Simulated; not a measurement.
## Electronic structure of HC6 (slab) in real space

Input file:

```
crystal:
  lattice:
    - [2.4650495083, 0.0, 0.0]
    - [-1.2325247542, 2.1347954958, 0.0]
    - [0.0, 0.0, 25.6987123419]
  atoms:
    - { symbol: C, position: [0.6666666667, 0.3333333333, 0.3307558716] }
    - { symbol: C, position: [0.3333333333, 0.6666666667, 0.3308185209] }
    - { symbol: C, position: [0.3333333333, 0.6666666667, 0.4610562199] }
    - { symbol: C, position: [0.0, 0.0, 0.4611188691] }
    - { symbol: C, position: [0.0, 0.0, 0.5913565682] }
    - { symbol: C, position: [0.6666666667, 0.3333333333, 0.5914192174] }
    - { symbol: H, position: [0.8333333333, 0.6666666667, 0.6225491818], spin: 1.0 }
basis:
  ecutwfc: 420
kpoints:
  mp_grid: { grid: [12, 12, 1] }
hamiltonian:
  xc: pbe
  dispersion: d3bj
scf:
  occupations: { method: gaussian, width: 0.05 }
output:
  forces: true
  eigenvalues: true
  populations: true
  write_density: true
  write_potential: true
  elf: true
  volumetric_format: npy
magnetization:
  spin_polarized: true
relax:
  adjacent_minimum: "off"
  f_tol: 0.03
  max_steps: 70
  constraints: [{ sites: [0, 1] }]
efield:
  axis: 3
  dipole_correction: true
  ramp_width: 0.04
```

Launched as:

```sh
dft run input.yaml --threads 1 --pin off --max-ram 2560MiB --backend cpu --events-out ev --progress --plain --runs-dir out
```

The fields are those of the run's last geometry, not of the input's.

The SCF solution may not be the lowest one; the program warned that a starting moment wasn't kept; spin-polarised.

Level of theory: DFT PBE+D3(BJ), scalar-relativistic, plane waves, PAW.

In a PAW calculation such maps are meaningful between the atoms, not at the nuclei.

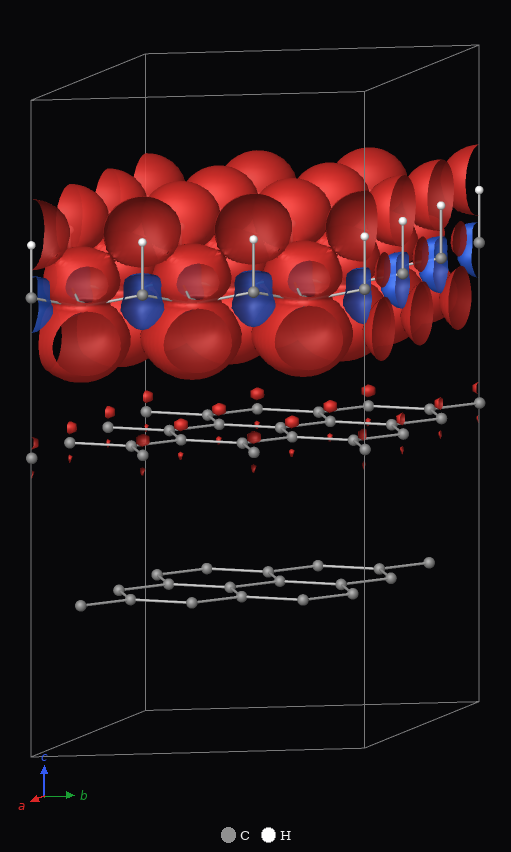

Figure 1. Isosurfaces of the spin density at +0.02 (red) and −0.02 e/Å³ (blue), seen slightly off an axis. Sticks mark near contacts.

**Where is the spin, and how is it ordered?**

The largest spin moments sit on C: +0.3 μB in one cell of 7 atoms, with smaller moments on other sites: H (up to +0.07 μB): with much of the spin spread outside that site. The cell of the calculation (7 atoms) carries 1.0 μB of net spin moment.

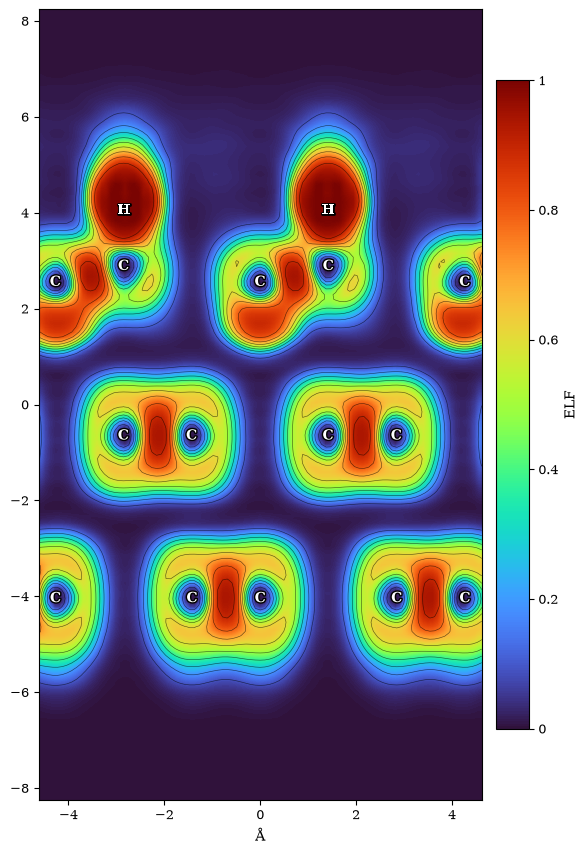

Figure 2. Electron localisation function on the (110) plane of the calculation cell, a cut from vacuum to vacuum.

**What do the fields say about this system?**

The section cuts through C and H sites. C–H (1.16 Å): the ELF climbs to about 1 towards the hydrogen, as it does in any bond to H: a covalent bond by its length. C–C (1.42 Å): the ELF peaks at about 0.95 between the atoms.

The PBE+D3(BJ) relaxation behind this (7 atoms in its input) needed 32 min of wall time on one thread of Arm Neoverse N1, with a peak memory of 0.75 GiB. The host was shared, so the time is rough. The program was a development build.
